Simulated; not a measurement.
Input file:

```
crystal:
  lattice:
    - [3.1807290383, 0.0, 0.0]
    - [0.0, 3.1807290383, 0.0]
    - [0.0, 0.0, 26.2455753606]
  atoms:
    - { symbol: "N", position: [0.0, 0.5, 0.2857624532] }
    - { symbol: Ga, position: [0.5, 0.5, 0.3286099625] }
    - { symbol: "N", position: [0.5, 0.0, 0.3714574719] }
    - { symbol: Ga, position: [0.0, 0.0, 0.4143049813] }
    - { symbol: "N", position: [0.0, 0.5, 0.4571524906] }
    - { symbol: Ga, position: [0.5, 0.5, 0.5] }
    - { symbol: "N", position: [0.5, 0.0, 0.5428475094] }
    - { symbol: Ga, position: [0.0, 0.0, 0.5856950187] }
    - { symbol: "N", position: [0.0, 0.5, 0.6285425281] }
    - { symbol: Ga, position: [0.5, 0.5, 0.6713900375] }
    - { symbol: "N", position: [0.5, 0.0, 0.7142375468] }
basis:
  ecutwfc: 420
kpoints:
  mp_grid: { grid: [8, 8, 1] }
hamiltonian:
  xc: pbesol
scf:
  occupations: { method: gaussian, width: 0.05 }
output:
  forces: true
  eigenvalues: true
  write_density: true
  write_potential: true
  elf: true
  volumetric_format: npy
relax:
  adjacent_minimum: "off"
  f_tol: 0.02
  max_steps: 60
efield:
  axis: 3
  dipole_correction: true
  ramp_width: 0.04
```

Launched as:

```sh
dft run input.yaml --threads 1 --pin off --max-ram 2560MiB --backend cpu --events-out ev --progress --plain --runs-dir out
```

The fields are those of the relaxed geometry.

Computed without spin polarisation.

These are results of DFT PBEsol, scalar-relativistic, plane waves, PAW, not measurements.

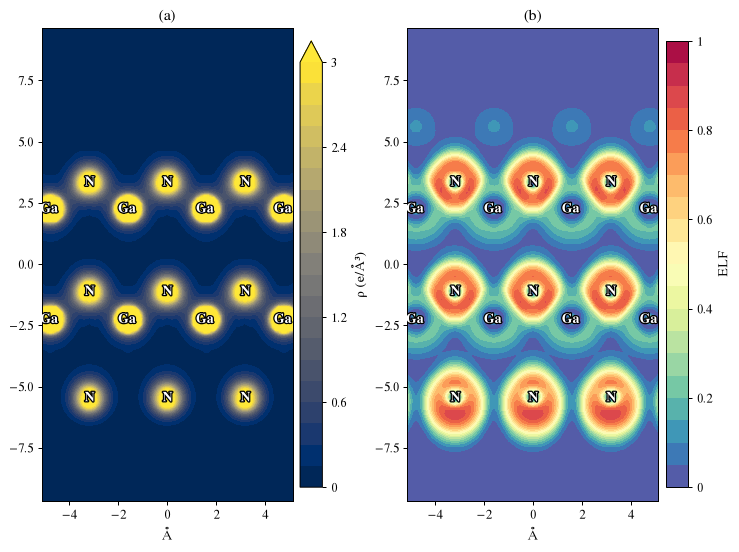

Ga$_{5}$N$_{6}$ (slab). (a) valence electron density; (b) ELF on the (100) plane of the calculation cell, a cut from vacuum to vacuum.

Question: What do the fields say about this system?

Answer: The plane passes through N and Ga nuclei.
Ga–N (1.93 Å): ρ is about 0.78 e/Å³ halfway; the ELF peaks at about 0.85 in the valence shell of N, 0.7 Å from its nucleus, and is about 0.50 at the midpoint.
The density dies away to nearly zero in the vacuum.
The ELF also peaks beside N, away from the bonds: lone-pair regions.

Question: Does the calculation make it a metal, or give it a gap?

Answer: It has no gap at the Fermi level in this calculation.

The PBEsol relaxation behind this (11 atoms in its input) took 14 min of wall time on one thread of Intel Xeon at 2.5 GHz (Skylake/Cascade Lake), with a peak memory of 0.64 GiB. The host was shared, so the time is rough. The program was a development build.
